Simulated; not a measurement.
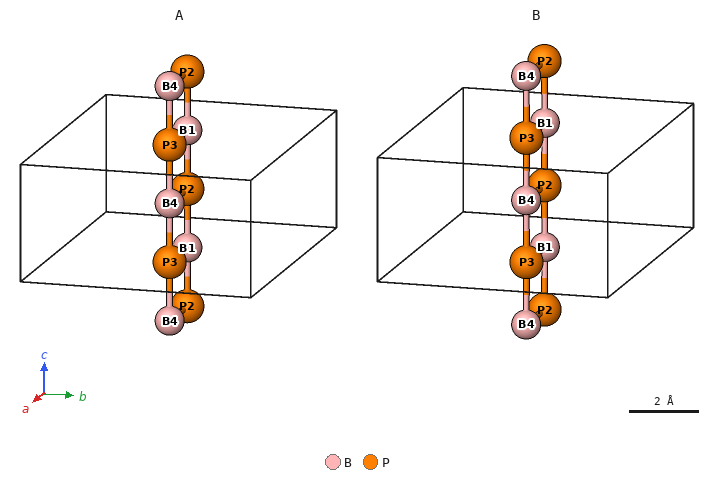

Two geometries of a wire of composition BP, drawn at one scale. One is the start of a relaxation, the other its converged end. The picture is a ball-and-stick view of the cell of the calculation, with the vacuum cut short, seen slightly off an axis.

Computed with DFT PBEsol, scalar-relativistic, plane waves, PAW. Set-up: plane-wave cutoff 420 eV; k-point mesh 1 × 1 × 18; occupations gaussian; smearing width 0.05 eV; collinear spin; cell relaxed at fixed a, b, alpha, beta, gamma; force threshold 0.01 eV/Å; at most 45 steps.

Which one is relaxed?

Answer. Structure B is the relaxed one. Case: ladder chain of atoms. The largest moves relative to the structure's centre, 0.051 Å, are those of B1 and B4. By element the largest moves are B 0.051 Å, P 0.017 Å. Along the periodic axis the drawn cell goes c 3.523 → 3.732 Å (+5.9 %). Among the contacts that change: B1–P2 1.762 → 1.866 Å, B1–P3 1.850 → 1.918 Å. Among the angles between lasting bonds that change: P2–B1–P2 180.0° → 177.9°, B4–P3–B4 180.0° → 177.9°. After 6 accepted moves (8 points after the start) the energy has fallen by 0.568 eV per cell of the calculation. Largest force component: 1.6 eV/Å at the start, 0.00018 eV/Å at the end. The SCF was repeated twice at an unchanged geometry on a basis and grid sized afresh for the cell, which shifted the energy by 4.0 meV per cell of the calculation at most. The program noted that the starting moments weren't kept. Cost: 47 s on 2 threads of Arm Neoverse V2, with other jobs on the host, peak memory 0.57 GiB.
